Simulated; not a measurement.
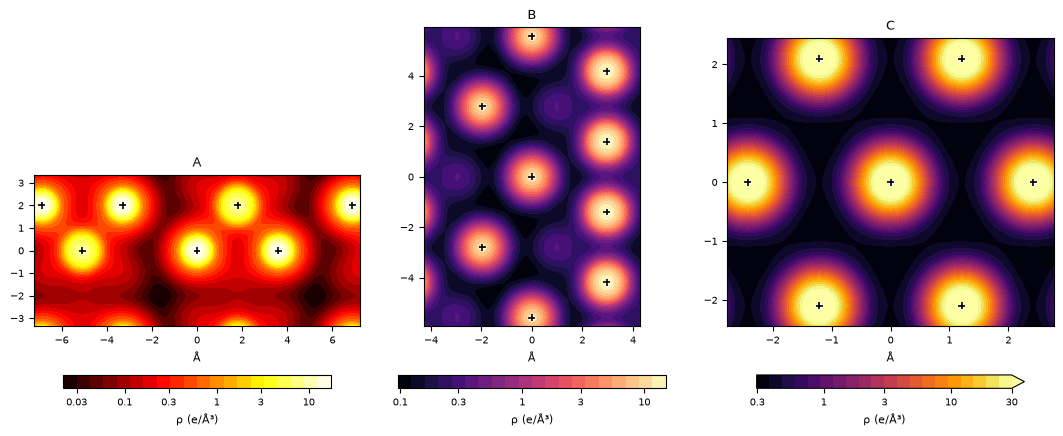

The valence charge density (pseudo) of 3 systems, each on a plane through atoms (crosses mark nuclei in the plane).

Theory: DFT LDA, scalar-relativistic, plane waves, PAW.

System 1: Ni, the (111) plane of the conventional cell. Space group Fm-3m; a cell that goes back to a database of computed crystals (as listed there, or changed since), not necessarily the ambient phase; spin-polarised.

System 2: Te2Mo, the (110) plane of the conventional cell. Space group P6₃/mmc; a cell that goes back to a database of computed crystals (as listed there, or changed since), not necessarily the ambient phase; computed without spin polarisation.

```
Te Mo
1.0
     3.47289    0.00000    0.00000
    -1.73644    3.00761    0.00000
     0.00000    0.00000   13.76868
Te Mo
4 2
Direct
  0.33333 0.66667 0.61954
  0.66667 0.33333 0.11954
  0.66667 0.33333 0.38046
  0.33333 0.66667 0.88046
  0.33333 0.66667 0.25000
  0.66667 0.33333 0.75000
```

System 3: PbAu2, the (110) plane of the conventional cell. Space group Fd-3m.

```yaml
crystal:
  lattice:
    - [7.88197, 0.00000, 0.00000]
    - [0.00000, 7.88197, 0.00000]
    - [0.00000, 0.00000, 7.88197]
  atoms:
    - { symbol: Pb, position: [0.50000, 0.00000, 0.00000] }
    - { symbol: Pb, position: [0.00000, 0.50000, 0.00000] }
    - { symbol: Pb, position: [0.00000, 0.00000, 0.50000] }
    - { symbol: Pb, position: [0.50000, 0.50000, 0.50000] }
    - { symbol: Pb, position: [0.75000, 0.25000, 0.25000] }
    - { symbol: Pb, position: [0.25000, 0.75000, 0.25000] }
    - { symbol: Pb, position: [0.25000, 0.25000, 0.75000] }
    - { symbol: Pb, position: [0.75000, 0.75000, 0.75000] }
    - { symbol: Au, position: [0.12500, 0.12500, 0.12500] }
    - { symbol: Au, position: [0.62500, 0.62500, 0.12500] }
    - { symbol: Au, position: [0.62500, 0.12500, 0.62500] }
    - { symbol: Au, position: [0.12500, 0.62500, 0.62500] }
    - { symbol: Au, position: [0.12500, 0.37500, 0.37500] }
    - { symbol: Au, position: [0.62500, 0.87500, 0.37500] }
    - { symbol: Au, position: [0.62500, 0.37500, 0.87500] }
    - { symbol: Au, position: [0.12500, 0.87500, 0.87500] }
    - { symbol: Au, position: [0.37500, 0.37500, 0.12500] }
    - { symbol: Au, position: [0.87500, 0.87500, 0.12500] }
    - { symbol: Au, position: [0.87500, 0.37500, 0.62500] }
    - { symbol: Au, position: [0.37500, 0.87500, 0.62500] }
    - { symbol: Au, position: [0.37500, 0.12500, 0.37500] }
    - { symbol: Au, position: [0.87500, 0.62500, 0.37500] }
    - { symbol: Au, position: [0.87500, 0.12500, 0.87500] }
    - { symbol: Au, position: [0.37500, 0.62500, 0.87500] }
```

Match each panel to its system.

Panel A is system 2, Te2Mo: the plane holds Te and Mo. Te–Mo (2.69 Å): the density is about 0.47 e/Å³ at the midpoint. Panel B is system 3, PbAu2: the plane holds Pb and Au. Au–Au (2.79 Å): ρ at the midpoint is about 0.35 e/Å³. Panel C is system 1, Ni: the plane holds Ni. Ni–Ni (2.42 Å): the density is about 0.37 e/Å³ at the midpoint.

Wall-clock times: LDA single point (6 atoms), 8.8 s on 8 threads; LDA cell relaxation (2 runs), 8.4 to 11 s each on 2 to 4 threads. They ran on AMD EPYC 9R45 (Zen 5) or Arm Neoverse V1. Launch command of the longest: `dft run input.yaml --threads 2 --pin off --max-ram 6144MiB --backend cpu --events-out ev --progress --plain --runs-dir out`. This isn't a like-for-like benchmark. The hosts were shared, and the program was a development build.
